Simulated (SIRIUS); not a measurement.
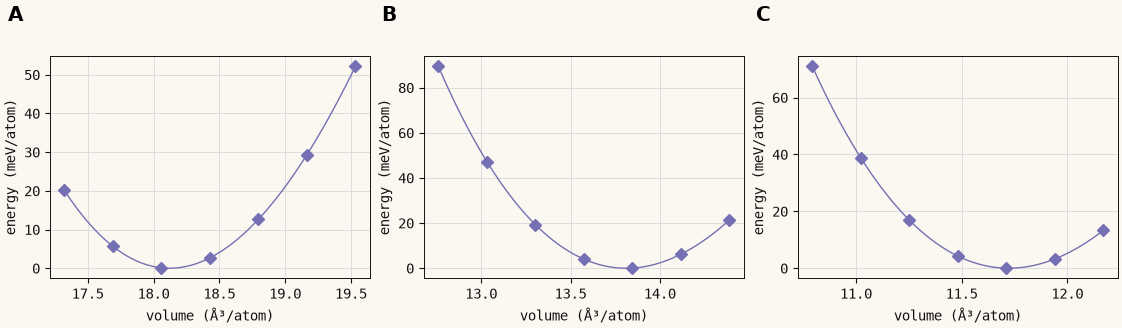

Each panel shows the energy against volume for one of these solids: HfN, Fm-3m (No. 225); Nb, Im-3m (No. 229); Ru, P6_3/mmc (No. 194).

Method: plane-wave DFT, no spin polarisation; energies at scaled volumes of the given cell, shape and fractions fixed, counted from the fit's minimum, third-order Birch-Murnaghan fit (SIRIUS 7.12.0). Level: PBE.

**Which panel belongs to which solid?**

A is Nb (energy from 0.12 meV/atom to 52.19 meV/atom, V0 18.12 Å³/atom, B0 171 GPa); B is Ru (energy from 0.08 meV/atom to 89.46 meV/atom, V0 13.81 Å³/atom, B0 307 GPa); C is HfN (energy from 0.01 meV/atom to 71.00 meV/atom, V0 11.72 Å³/atom, B0 266 GPa).

For HfN, limits of the calculation: coarse k mesh.

For Ru, limits of the calculation: coarse k mesh; the atomic fractions, and in a volume scan the shape, are frozen while scaling, which makes layered, chain and framework solids too stiff.

Run times: 3 timed runs behind this took 37 s to 2.5 min of wall time each, on one thread of various AMD EPYC and Intel Xeon processors. The hosts were shared with other jobs, which can slow a run.
